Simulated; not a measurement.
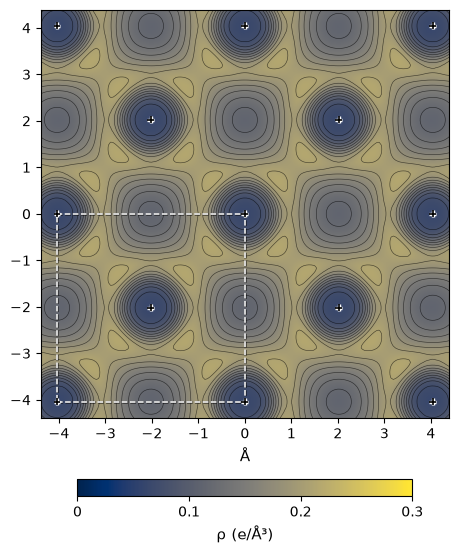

The valence charge density (pseudo) on a plane through atoms (crosses mark nuclei in the plane).

The calculation used DFT PBE, scalar-relativistic, plane waves, PAW.

Candidates:
A. Al₁₂PH₃ (slab), a = 5.71 Å, b = 5.71 Å, c = 24.74 Å, α = 90.00°, β = 90.00°, γ = 120.00°. 
B. Al, a = 4.04 Å, b = 4.04 Å, c = 4.04 Å, α = 90.00°, β = 90.00°, γ = 90.00°. Space group Fm-3m; computed without spin polarisation.
C. SiNi₂, a = 3.91 Å, b = 3.91 Å, c = 4.99 Å, α = 90.00°, β = 90.00°, γ = 120.00°. Space group P6₃/mmc; computed without spin polarisation.

> Which system is this?

Candidate B: Al on the (001) plane of the conventional cell, which holds Al. Al–Al (2.86 Å): ρ is about 0.2 e/Å³ halfway.

Time and hardware: 3 timed runs behind this took 2.4 s to 1.8 min of wall time each, on 1 to 2 threads of Arm Neoverse V1 or Arm Neoverse V2. The hosts were shared, so the times are rough. The program was a development build.
